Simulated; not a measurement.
**A series of single points on Se**

System: Se (1 atom in the cell).
Method: DFT LDA, scalar-relativistic, plane waves, PAW, no spin polarisation.

The 5 runs differ only in the geometry, by a strain of the cell at fixed fractional positions. Against run 3, the strain is εxx = η and εyy = η. The structure derives from a Materials Project entry.

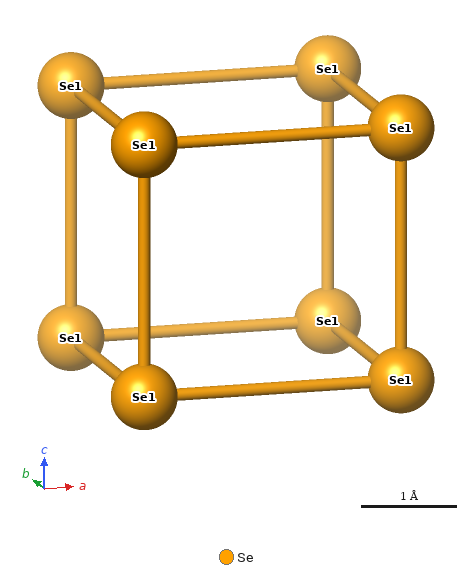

Figure 1. The structure of run 3 (ball-and-stick view of the cell of the calculation, seen slightly off an axis; atoms are numbered from 1 in the order of the input).

### Input of run 3
```yaml
crystal:
  lattice:
    - [2.81056302, 0.0, 0.0]
    - [0.0, 2.81056302, 0.0]
    - [0.0, 0.0, 2.7262461294]
  atoms:
    - { symbol: Se, position: [0.0, 0.0, 0.0] }
basis:
  ecutwfc: 420
kpoints:
  mp_grid: { grid: [16, 16, 16] }
hamiltonian:
  xc: lda
scf:
  occupations: { method: gaussian, width: 0.15 }
output:
  forces: true
  stress: true
  eigenvalues: true
```

Lattice vectors (Å) and fractional positions of run 3:
```
   2.810563    0.000000    0.000000
   0.000000    2.810563    0.000000
   0.000000    0.000000    2.726246
Se  0.000000  0.000000  0.000000
```

Run 2 differs from it as follows:
```diff
-    - [2.81056302, 0.0, 0.0]
-    - [0.0, 2.81056302, 0.0]
+    - [2.7684045747, 0.0, 0.0]
+    - [0.0, 2.7684045747, 0.0]
```

### Results, with one run withheld

| run | strain parameter η (%) | free energy per atom, from the lowest run given (meV) | pressure (GPa) |
| --- | --- | --- | --- |
| 1 | −3.0000 | 8.11 | 4.36 |
| 2 | −1.5000 | ? | ? |
| 3 | 0.0000 | 0.00 | −1.06 |
| 4 | 1.5000 | 12.09 | −3.16 |
| 5 | 3.0000 | 33.52 | −4.94 |

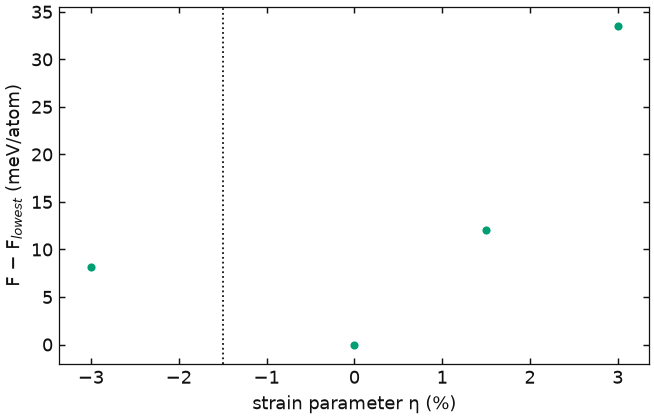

Figure 2. Free energy per atom of the runs given; the dotted line marks run 2.

Estimate the energy of run 2 from the others.

A quadratic polynomial in the coordinate, fitted to the 4 runs given, misses them by at most 0.31 meV per atom. With x = η − 0.3750, it reads F = 2.1529 + 5.9793 x + 2.2912 x² (meV per atom). At run 2 it gives −1.00 meV per atom, and the run itself gives −2.00. The fit has its minimum at η = −0.9298 %.

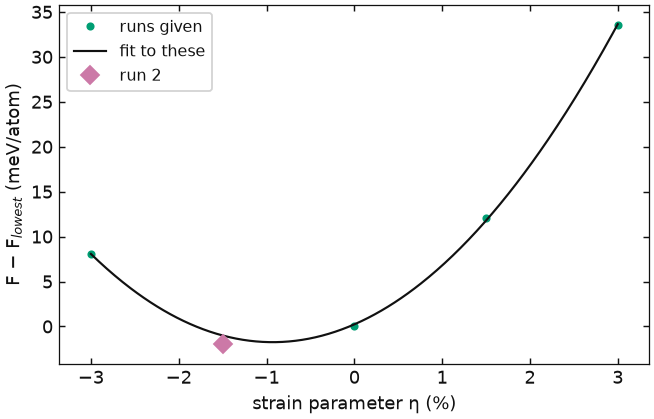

Figure 3. The fit and the withheld run.

### Output, shortened to warnings, some set-up lines, iterations and results (run 2)
```
Basis set: ecut = 420 eV, 421 PW (Γ)
Symmetry: 16 space group operations
k-points: 405 of 4096
Initial density: superposition of atomic densities (neutral atoms: chi_scale 0, normalization atom), corrected by the library's trained network
[...]
SCF iter   1: F=—  HF=-5383.178061 eV  |F-HF|=—  |Δ(HF+E_count)|=         —  Δρ=5.12e-3  dr2=3.09e-3  ethr=1.77e-3  ⟨swp⟩=5.1  Hψ=28789  notcnv=0
SCF iter   2: F=—  HF=-5383.177087 eV  |F-HF|=—  |Δ(HF+E_count)|=   9.73e-4  Δρ=2.82e-3  dr2=1.08e-3  ethr=1.93e-5  ⟨swp⟩=1.0  Hψ=8103  notcnv=0
SCF iter   3: F=—  HF=-5383.176576 eV  |F-HF|=—  |Δ(HF+E_count)|=   5.11e-4  Δρ=2.92e-4  dr2=1.74e-5  ethr=6.74e-6  ⟨swp⟩=3.0  Hψ=8080  notcnv=0
SCF iter   4: F=—  HF=-5383.176563 eV  |F-HF|=—  |Δ(HF+E_count)|=   1.35e-5  Δρ=1.22e-4  dr2=3.25e-6  ethr=1.09e-7  ⟨swp⟩=2.0  Hψ=8033  notcnv=0
SCF iter   5: F=—  HF=-5383.176557 eV  |F-HF|=—  |Δ(HF+E_count)|=   5.68e-6  Δρ=6.05e-5  dr2=8.98e-7  ethr=2.03e-8  ⟨swp⟩=2.0  Hψ=8007  notcnv=0
SCF iter   6: F=—  HF=-5383.176556 eV  |F-HF|=—  |Δ(HF+E_count)|=   1.41e-6  Δρ=1.87e-5  dr2=8.95e-8  ethr=6.25e-10  ⟨swp⟩=3.6  Hψ=20909  notcnv=0
SCF iter   7: F=-5383.176555 eV  HF=-5383.176555 eV  |F-HF|=1.04e-9  |Δ(HF+E_count)|=   1.33e-7  Δρ=1.63e-6  dr2=6.68e-10  ethr=5.60e-10  ⟨swp⟩=5.3  Hψ=23030  notcnv=0
SCF 1 converged in 7 iterations: F = -5383.176555 eV  dr2 = 6.68e-10
SCF converged after 7 iterations
Free energy (F): -5383.176555 eV
Harris-Foulkes:  -5383.176555 eV  (|F-HF|=1.04e-9)
Internal energy: -5383.171100 eV  (E = F + TS)
E sigma→0 (E₀):  -5383.173828 eV
Entropy (-TS):   -0.005455 eV (-5.455 meV/atom)
Fermi energy:    10.787060 eV
--- Per-component energies (eV) ---
  E_band       = -356.075248
  E_kinetic    = 118.405587
  E_local      = -2172.456560  (includes V_loc(G=0)·N_el)
  E_nonlocal   = -587.474652
  E_hartree    = 1086.139727
  E_xc         = -103.660954
  E_vxc        = -98.530882  (∫ρ·V_xc dr)
  E_paw        = -1827.782434  (= ΣΔE_a)
  E_vpaw       = 211.701029  (= ΣTr[D̂ρ^β])
  E_aug_tail   = -0.000591  (compensation charges beyond the density's cutoff)
  E_ewald      = -1898.558584
  E_core_change = 2.217362  (= ΣΔE_core)
  E_smearing   = -0.005455  (= −TS)
  E_closure    = 0.000000  (closes the sum)
  Σ components = -5383.176555   (vs F -5383.176555, Δ=0.00e0)
--- Forces (eV/Å), atoms counted from 1 ---
  atom   1  Se     0.00000000     0.00000000     0.00000000
  max |Σ_I F_I| component: 1.54e-33 eV/Å
--- Stress (GPa, compression-positive) ---
        0.923615       0.000000       0.000000
        0.000000       0.923615       0.000000
        0.000000       0.000000       2.418509
  P = ⅓ Tr σ = 1.4219 GPa (14.219 kbar)
```

Time and hardware: 5 timed runs behind this (LDA single point) needed 2.3 to 6.4 s of wall time each (median 5.5 s), on one thread (processor not recorded). The program was a development build.
